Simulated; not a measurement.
# Single-point calculation, with input and output: W

- system: W (Pm-3n, 8 atoms in the cell)
- method: DFT r2SCAN, scalar-relativistic, plane waves, PAW, no spin polarisation

The structure derives from an entry of the Crystallography Open Database. Figures and captions count atoms from 1; the log counts them from 0 in places.

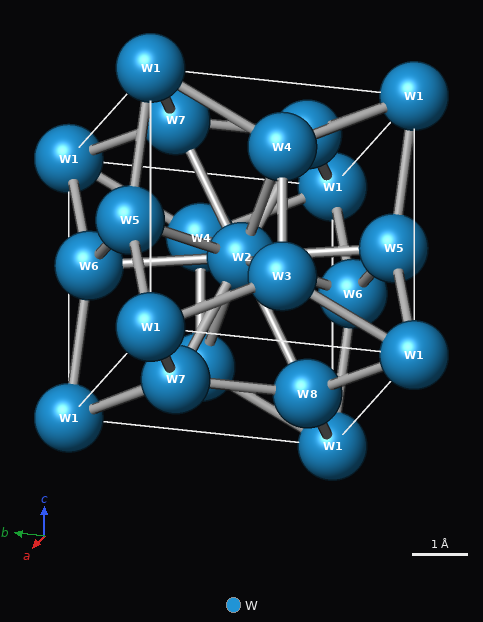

Fig. 1: The structure (ball-and-stick view of the cell of the calculation, seen at an oblique angle; atoms are numbered from 1 in the order of the input). An atom can appear more than once, as a periodic image.

Input
```yaml
crystal:
  lattice:
    - [5.0530320343, 0.0, 0.0]
    - [0.0, 5.0530320343, 0.0]
    - [0.0, 0.0, 5.0530320343]
  atoms:
    - { symbol: W, position: [0.0, 0.0, 0.0] }
    - { symbol: W, position: [0.5, 0.5, 0.5] }
    - { symbol: W, position: [0.0, 0.5, 0.25] }
    - { symbol: W, position: [0.0, 0.5, 0.75] }
    - { symbol: W, position: [0.25, 0.0, 0.5] }
    - { symbol: W, position: [0.75, 0.0, 0.5] }
    - { symbol: W, position: [0.5, 0.75, 0.0] }
    - { symbol: W, position: [0.5, 0.25, 0.0] }
basis:
  ecutwfc: 500
kpoints:
  mp_grid: { grid: [8, 8, 8] }
hamiltonian:
  xc: r2scan
scf:
  occupations: { method: gaussian, width: 0.15 }
output:
  forces: true
  stress: true
  eigenvalues: true
  write_density: true
  write_potential: true
  elf: true
  volumetric_format: npy
```

Run on 2 threads of Intel Xeon @ 2.50GHz (Skylake/Cascade Lake), 16 GiB of memory available, shared host.

Run as:
```bash
dft run input.yaml --threads 2 --pin off --max-ram 5120MiB --backend cpu --events-out ev --progress --plain --runs-dir out
```

The program's output
```
Engine: dft, x86_64-unknown-linux-gnu
Pseudopotentials: kind: paw
Pseudopotential: W, paw, valence charge 14, recommended cutoff 500 eV (meta_gga), W.paw
Functional definition: r2SCAN
  parameter k0 = 0.174
  parameter k1 = 0.065
  parameter a1 = 4.9479
  exchange = r2scan_x(k0 = k0, k1 = k1, a1 = a1)
  correlation = r2scan_c
Crystal: 8 atoms, lattice volume = 129.020 Å³
Basis set: ecut = 500 eV, 3239 PW (Γ), exchange–correlation on 160×160×160 points (64 copies of the dense FFT grid, shifted against one another)
Bands: 68, of which v1, the nominal top of the filled ones, is band 56 counted from 1 (55 counted from 0)
Symmetry: 48 space group operations
Space group: Pm-3n (ITA 223), of the structure as read, at distance tolerance 5.1e-5 Å
k-points: 35 of 512
Non-local potential: W, projectors of the file, l = 0: 3, l = 1: 2, l = 2: 2, l = 3: 1
PAW form: soft (Blöchl's): semilocal exchange-correlation on the pseudo side does not see the compensation charge
PAW frozen core: W, regenerated for the run's functional (the file was generated under x = pbe(κ = 0.804, μ = 0.2195149727645171), c = pbe(β = 0.06672455060314922))
PAW one-centre angular grid: W, 590 points (default); XC on 160 Gauss nodes
Initial density: superposition of atomic densities (neutral atoms: chi_scale 0, normalization atom), corrected by the library's trained network
Initial wavefunctions: pseudopotential atomic-orbital guess
Functional: x = r2scan, c = r2scan; τ floored in thin density (d = 2e-4 eV/Å³)
SCF iter   1: F=—  HF=-83177.388830 eV  |F-HF|=—  |Δ(HF+E_count)|=         —  Δρ=7.65e-3  dr2=2.99e-2  dr2_τ=3.90e-1  ethr=1.77e-3  ⟨swp⟩=4.4  Hψ=8848  notcnv=0
preconditioner: auto → Kerker (q_TF=auto, 2.665 Å⁻¹)  [metal: Δε(μ)=0.123 eV  Ē_g=5.365 eV  σ=0.150 eV  W_gap=0.43  n_scr=32 (ndim 8)  ℏωp=22.6 eV  f_vac=0.000  D(μ)=1.99/eV (n_scr^D=6)]
SCF iter   2: F=—  HF=-83177.524086 eV  |F-HF|=—  |Δ(HF+E_count)|=   1.35e-1  Δρ=5.09e-3  dr2=1.09e-2  dr2_τ=1.62e-3  ethr=2.67e-5  ⟨swp⟩=2.9  Hψ=4783  notcnv=0  defer=2
SCF iter   3: F=—  HF=-83177.531687 eV  |F-HF|=—  |Δ(HF+E_count)|=   7.60e-3  Δρ=4.89e-4  dr2=2.88e-4  dr2_τ=2.41e-4  ethr=9.76e-6  ⟨swp⟩=2.0  Hψ=3102  notcnv=0  defer=2
SCF iter   4: F=—  HF=-83177.531783 eV  |F-HF|=—  |Δ(HF+E_count)|=   9.62e-5  Δρ=2.17e-4  dr2=3.87e-5  dr2_τ=8.28e-6  ethr=2.57e-7  ⟨swp⟩=2.1  Hψ=3246  notcnv=0  defer=2
SCF iter   5: F=—  HF=-83177.531781 eV  |F-HF|=—  |Δ(HF+E_count)|=   2.57e-6  Δρ=6.68e-5  dr2=5.14e-6  dr2_τ=1.36e-6  ethr=3.45e-8  ⟨swp⟩=2.0  Hψ=3076  notcnv=0  defer=2
SCF iter   6: F=—  HF=-83177.531782 eV  |F-HF|=—  |Δ(HF+E_count)|=   1.61e-6  Δρ=2.21e-5  dr2=4.52e-7  dr2_τ=3.69e-8  ethr=4.59e-9  ⟨swp⟩=2.0  Hψ=2964  notcnv=0  defer=2
SCF iter   7: F=-83177.531782 eV  HF=-83177.531782 eV  |F-HF|=7.61e-9  |Δ(HF+E_count)|=   1.69e-7  Δρ=5.49e-6  dr2=3.23e-8  dr2_τ=1.11e-9  ethr=8.93e-11  ⟨swp⟩=14.5  Hψ=16025  notcnv=0
SCF 1 converged in 7 iterations: F = -83177.531782 eV  dr2 = 3.23e-8
  greatest PAW one-centre occupation: 0.999 electrons in one spin orbital (limit 2), on the W atom at site 3 (counted from 0), in its partial waves of l = 0
SCF converged after 7 iterations
Free energy (F): -83177.531782 eV
Harris-Foulkes:  -83177.531782 eV  (|F-HF|=7.61e-9)
Internal energy: -83177.509204 eV  (E = F + TS)
E sigma→0 (E₀):  -83177.520493 eV
Entropy (-TS):   -0.022579 eV (-2.822 meV/atom)
Fermi energy:    21.828374 eV
--- Per-component energies (eV) ---
  E_band       = -815.780038
  E_kinetic    = 3603.583610
  E_local      = -4952.096247  (includes V_loc(G=0)·N_el)
  E_nonlocal   = 9.357801
  E_hartree    = 1779.865567
  E_xc         = -1991.835501
  E_vxc        = -2078.443019  (∫ρ·V_xc dr)
  E_paw        = -68745.160456  (= ΣΔE_a)
  E_vpaw       = -1065.201702  (= ΣTr[D̂ρ^β])
  E_aug_tail   = -0.000402  (compensation charges beyond the density's cutoff)
  E_vtau       = 107.285970  (kinetic-family band-sum trace: ∫τ·v_τ [+ j·A + Jᵃ·Aᵃ] dr)
  E_ewald      = -12876.519985
  E_core_change = -4.703590  (= ΣΔE_core)
  E_smearing   = -0.022579  (= −TS)
  E_closure    = -0.000000  (closes the sum)
  Σ components = -83177.531782   (vs F -83177.531782, Δ=0.00e0)
--- Forces (eV/Å), atoms counted from 1 ---
  atom   1  W      0.00000000     0.00000000    -0.00000000
  atom   2  W      0.00000000    -0.00000000     0.00000000
  atom   3  W      0.00000000     0.00000000     0.00000000
  atom   4  W      0.00000000     0.00000000     0.00000000
  atom   5  W     -0.00000000     0.00000000     0.00000000
  atom   6  W      0.00000000    -0.00000000    -0.00000000
  atom   7  W     -0.00000000    -0.00000000     0.00000000
  atom   8  W      0.00000000    -0.00000000     0.00000000
  max |Σ_I F_I| component: 4.74e-17 eV/Å
--- Stress (GPa, compression-positive) ---
        0.016136       0.000000       0.000000
       -0.000000       0.016136      -0.000000
        0.000000      -0.000000       0.016136
  P = ⅓ Tr σ = 0.0161 GPa (0.161 kbar)
--- Band table (eV; the first three rows and the last of 35) ---
  k-point 0: bands = ["-54.0787", "-54.0250", "-54.0250", "-53.8692", "-53.8692", "-53.8692", "-53.6497", "-53.6356", "-18.5982", "-18.5982", "-18.4445", "-18.0936", "-18.0936", "-18.0936", "-17.7382", "-17.7382", "-17.7382", "-17.5011", "-17.5011", "-17.5011", "-17.3916", "-17.3916", "-17.3916", "-17.0557", "-17.0557", "-17.0557", "-17.0483", "-17.0483", "-17.0483", "-16.6602", "-16.6602", "-16.6602", "12.0294", "15.6790", "15.6790", "16.6918", "17.2527", "17.2527", "17.2527", "17.8211", "18.2347", "18.2347", "18.2347", "18.8208", "18.8208", "18.8208", "19.0277", "19.5663", "19.5663", "19.5668", "19.5668", "19.5668", "20.2415", "20.2415", "21.3705", "21.3705", "21.3705", "23.5600", "23.5600", "23.5600", "23.6324", "23.6324", "23.6324", "23.6961", "23.6961", "25.0669", "25.0669", "26.0167"]
  k-point 1: bands = ["-54.0750", "-54.0261", "-54.0206", "-53.8760", "-53.8693", "-53.8693", "-53.6494", "-53.6364", "-18.6024", "-18.5653", "-18.4229", "-18.0884", "-18.0884", "-18.0594", "-17.7597", "-17.7597", "-17.7121", "-17.4970", "-17.4835", "-17.4835", "-17.4045", "-17.4045", "-17.3958", "-17.0917", "-17.0636", "-17.0505", "-17.0505", "-17.0399", "-17.0399", "-16.7365", "-16.6615", "-16.6615", "12.1838", "15.6047", "15.8405", "16.3674", "17.2486", "17.2486", "17.6764", "17.8147", "18.1219", "18.1219", "18.2511", "18.4807", "18.8842", "18.8842", "18.9586", "19.0111", "19.6525", "19.6525", "19.8911", "20.0264", "20.2765", "20.2983", "21.3355", "21.3355", "21.5389", "22.7076", "23.5403", "23.5403", "23.6124", "23.7149", "23.7633", "23.7633", "24.6630", "24.8756", "24.9617", "26.0271"]
  k-point 2: bands = ["-54.0656", "-54.0296", "-54.0071", "-53.8950", "-53.8692", "-53.8692", "-53.6483", "-53.6385", "-18.6091", "-18.5474", "-18.2812", "-18.0762", "-18.0762", "-17.9626", "-17.7996", "-17.7996", "-17.6500", "-17.4852", "-17.4681", "-17.4681", "-17.4185", "-17.4185", "-17.4078", "-17.1903", "-17.1080", "-17.0382", "-17.0382", "-17.0207", "-17.0207", "-16.9457", "-16.6648", "-16.6648", "12.6274", "15.4057", "15.9459", "16.1746", "17.2116", "17.2116", "17.6330", "17.9389", "17.9389", "18.0159", "18.2997", "18.3279", "18.8026", "18.9250", "18.9708", "18.9708", "19.9652", "19.9652", "20.0842", "20.1984", "20.4603", "20.5083", "21.2042", "21.2042", "21.9508", "21.9770", "23.1994", "23.1994", "23.5640", "23.8273", "24.2300", "24.2300", "24.5330", "24.6641", "25.6462", "25.6813"]
  k-point 34: bands = ["-53.9544", "-53.9544", "-53.9544", "-53.9544", "-53.9544", "-53.9544", "-53.6499", "-53.6499", "-17.8890", "-17.8890", "-17.8890", "-17.8890", "-17.8890", "-17.8890", "-17.7808", "-17.7808", "-17.4944", "-17.4944", "-17.4944", "-17.4944", "-17.4944", "-17.4944", "-17.4555", "-17.4555", "-17.4555", "-17.4555", "-17.1225", "-17.1225", "-17.1225", "-17.1225", "-17.1225", "-17.1225", "16.4587", "16.4587", "16.4587", "16.4587", "16.4587", "16.4587", "16.9826", "16.9826", "18.3647", "18.3647", "18.3647", "18.3647", "19.2928", "19.2928", "19.2928", "19.2928", "19.2928", "19.2928", "20.3155", "20.3155", "20.3155", "20.3155", "20.3155", "20.3155", "23.2614", "23.2614", "23.2614", "23.2614", "23.2614", "23.2614", "25.0849", "25.0849", "25.0849", "25.0849", "25.0849", "25.0849"]
```

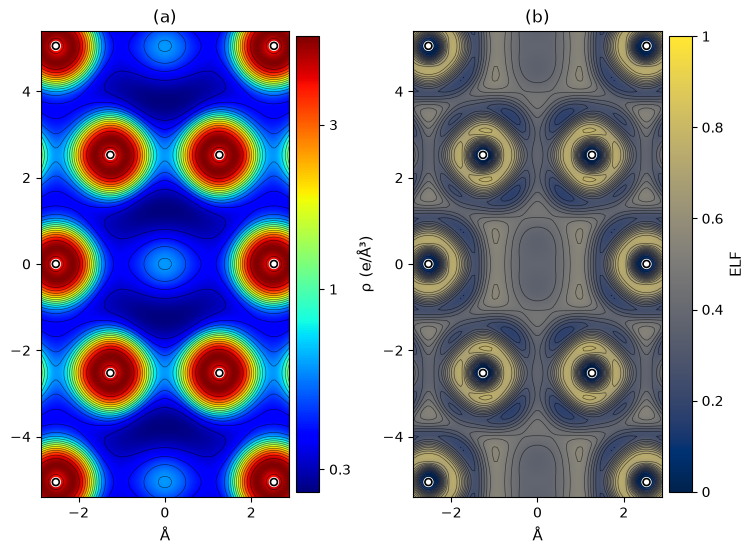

Fig. 2: (a) valence electron density; (b) ELF on the (010) plane of the conventional cell. Circles mark the nuclei in the plane (W). Atoms in the plane: W. W–W (2.82 Å): ρ at the midpoint is about 0.37 e/Å³; the ELF is about 0.40 at the midpoint, as expected for nearly free electrons, as in a simple metal. Away from the nuclei the density in this plane falls to 0.26 e/Å³ at its lowest.5. The strong features right at W lie inside the PAW spheres (semicore, d or f shells) and say nothing about bonding. Core electrons are frozen (PAW), so the fields are smoothed inside the atomic spheres.

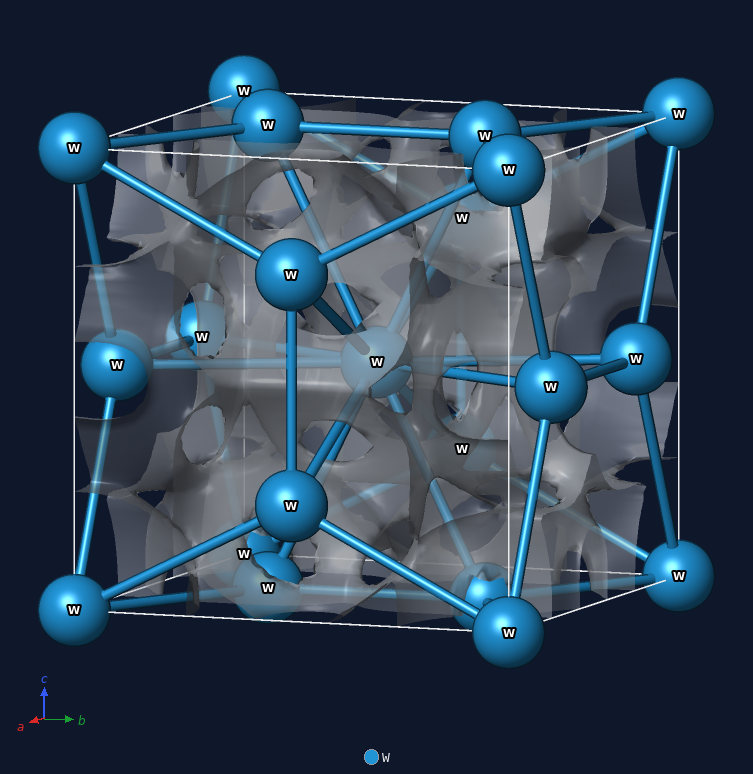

Fig. 3: Isosurface of the ELF at 0.4 (grey), seen slightly off an axis. Core shells and regions of very low density are left out. Sticks mark near contacts. The outline is the cell set on symmetry axes. Along the contacts the grid gives the following. W–W (2.82 Å): the ELF is about 0.40 at the midpoint (metallic bonding.

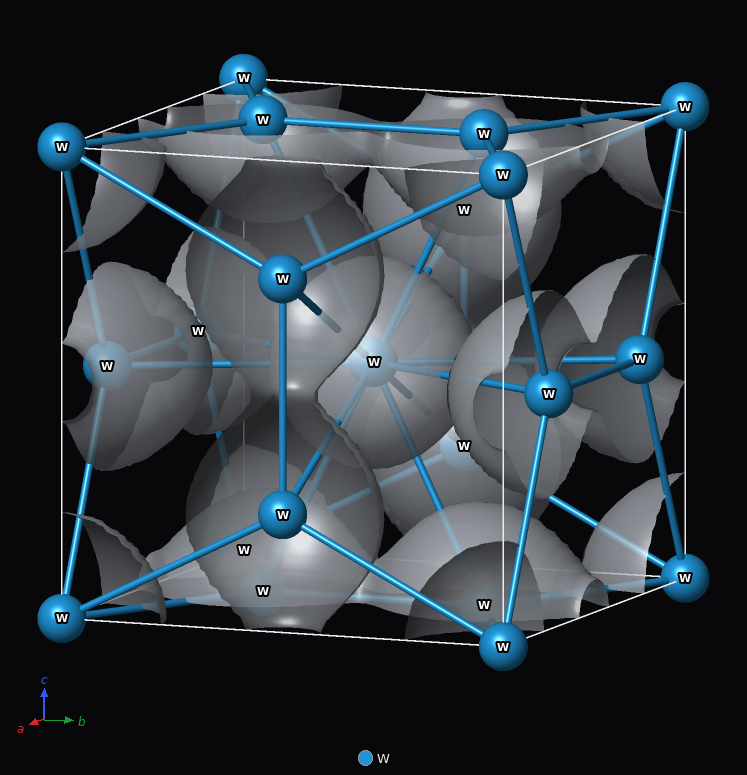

Fig. 4: Isosurface of the valence pseudo-density at 0.5 e/Å³ (grey), seen slightly off an axis. Sticks mark near contacts. The outline is the cell set on symmetry axes. At this value the density is joined into chains; it holds about 75 % of the electrons treated as valence (semicore included). It is pinched off along the W–W (2.82 Å) contacts. On the grid the lowest density along these lines, outside the cores, is 0.6 e/Å³ (W–W, 2.53 Å) and 0.37 e/Å³ (W–W, 2.82 Å).

Results in brief

| quantity | value |
| --- | --- |
| outcome | converged |
| space group (tolerance 0.01 Å) | Pm-3n (223) |
| electrons treated | 112 |
| free energy | −83177.5318 eV |
| Fermi energy | 21.828 eV |
| gap on the k-point mesh | none (metallic) |
| pressure | 0.02 GPa |
| largest force (length of the vector) | under 0.001 eV/Å |
| wall time | 21 s (CPU time 41 s) |
| peak memory | 0.87 GiB |

Remarks

Spin–orbit coupling is left out, which matters for W.
